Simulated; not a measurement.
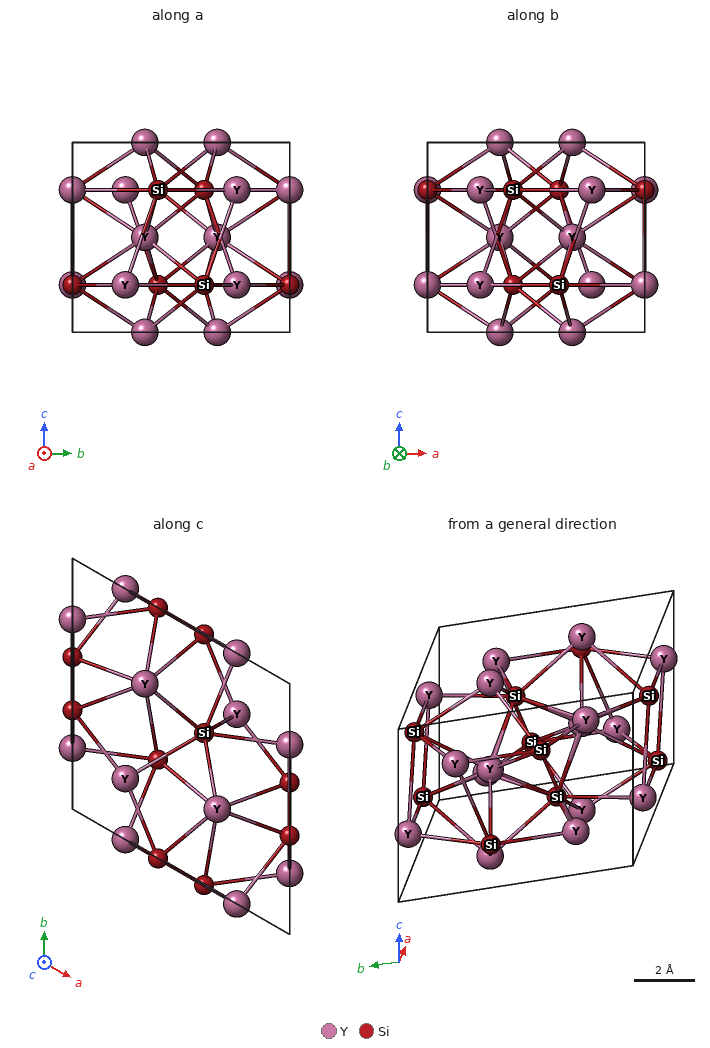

The figure gives a ball-and-stick picture of the atoms, viewed along the a axis, along the b axis, along the c axis and from a general direction. Lines trace the edges of the conventional unit cell.

Edges and angles: a = 8.45 Å, b = 8.45 Å, c = 6.40 Å, α = 90.00°, β = 90.00°, γ = 120.00°.

Treated as bonds: Si–Y up to 3.67 Å (cut-off distances).

Q: What is the chemical formula?

A: Y$_{5}$Si$_{3}$. The cell holds 10 Y, 6 Si, counting shared atoms by their share.

Q: Determine the space group.

A: P6_3/mcm (No. 193), with Y on 6g, Y on 4d and Si on 6g.

Q: Describe the bonded network.

A: The bonds build a three-dimensional framework.

The starting point was a structure listed in the Materials Project. Earlier steps of the study may have refined or changed the cell and positions. The program was used for an electronic-structure calculation on it.

Cost: the PBE single point behind this (16 atoms in its input) took 18 s of wall time on one thread of Arm Neoverse V2, with a peak memory of 0.68 GiB. The host was shared, so the time is rough. The program was a development build.
